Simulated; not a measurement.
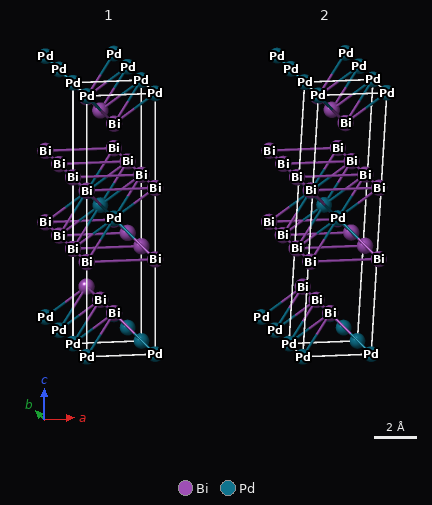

Two geometries of a crystal of Bi₂Pd (set up in I4/mmm): one is the relaxed structure, the other was perturbed away from it. A ball-and-stick model of the cell of the calculation, repeated 1 × 3 × 1 with one cell outlined, seen slightly off an axis.

These are results of DFT PBEsol, scalar-relativistic, plane waves, PAW, not measurements. Set-up: plane-wave cutoff 420 eV; k-point mesh 10 × 10 × 4; occupations gaussian; smearing width 0.1 eV; no spin polarisation.

**Which one is perturbed?**

Structure 2 is the perturbed one. Shear of c along a, +6.0 %, is applied. The cell is then held and the atoms relaxed. It costs 4.6 meV per atom. Pressure: 0.0 GPa before, 0.3 GPa after. The principal stresses (compression positive) are 1.2 GPa roughly along [3 0 −1], 0.3 GPa along b, −0.6 GPa roughly along [3 0 1]. It is metallic before and after. The drawn cell changes at constant volume: a = b unchanged at 3.360 Å, c 12.800 → 12.823 Å (+0.2 %), β 90.0° → 86.6°. The largest moves relative to the cell, 0.096 Å, are those of Bi atoms. Pd stays in place. Some distances before and after: Bi–Pd 2.953 → 2.944 to 2.955 Å. The space group (tolerance 0.01 Å) goes from I4/mmm (No. 139) to C2/m (No. 12).

Wall time of the runs with 6 atoms in the input, where recorded: PBEsol single point, 23 s on one thread of Arm Neoverse V1; PBEsol relaxation, 4.2 min on one thread of Arm Neoverse V2. This isn't a like-for-like benchmark. The hosts were shared, so the times are rough. The program was a development build.
